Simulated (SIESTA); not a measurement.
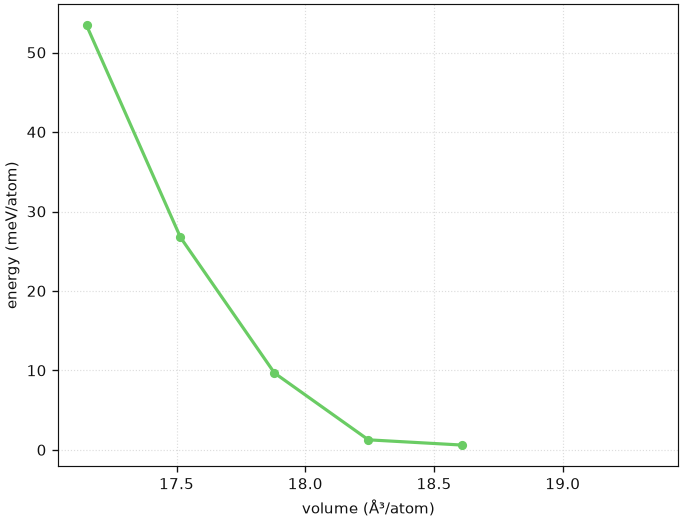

Plotted: energy against volume for WS₂, space group P6_3/mmc (No. 194).

Starting cell:
```cif
data_structure
_symmetry_space_group_name_H-M 'P 1'
_symmetry_Int_Tables_number 1
_cell_length_a 3.1800
_cell_length_b 3.1800
_cell_length_c 12.5000
_cell_angle_alpha 90.000
_cell_angle_beta 90.000
_cell_angle_gamma 120.000
_cell_volume 109.47
loop_
_atom_site_label
_atom_site_type_symbol
_atom_site_fract_x
_atom_site_fract_y
_atom_site_fract_z
_atom_site_occupancy
W1 W 0.66667 0.33333 0.75000 1
W2 W 0.33333 0.66667 0.25000 1
S1 S 0.66667 0.33333 0.37500 1
S2 S 0.33333 0.66667 0.87500 1
S3 S 0.66667 0.33333 0.12500 1
S4 S 0.33333 0.66667 0.62500 1
```

Calculation (SIESTA 5.4.2): DFT in numerical atomic orbitals with pseudopotentials, no spin polarisation; energies at scaled volumes of the given cell, shape and fractions fixed, counted from the fit's minimum, third-order Birch-Murnaghan fit. Level: vdW-DF-cx.

k mesh 7×7×2; occupations Fermi–Dirac; smearing width 0.05 eV; potentials PseudoDojo 0.4 standard, converted to PSML; program settings basis DZP, mesh cutoff 800 Ry.

The points at volume 18.97 Å³/atom and 19.34 Å³/atom are left out of the plot. What values does the calculation give there?

| volume (Å³/atom) | energy (meV/atom) |
| --- | --- |
| 18.97 | 6.96 |
| 19.34 | 19.56 |

Caveats: short basis over semicore shells; the atomic fractions, and in a volume scan the shape, are frozen while scaling, which makes layered, chain and framework solids too stiff.

The vdW-DF-cx equation of state behind this (6 atoms in its input) needed 14 min of wall time on one thread of Arm Neoverse V2. The host was shared with other jobs, which can slow a run.
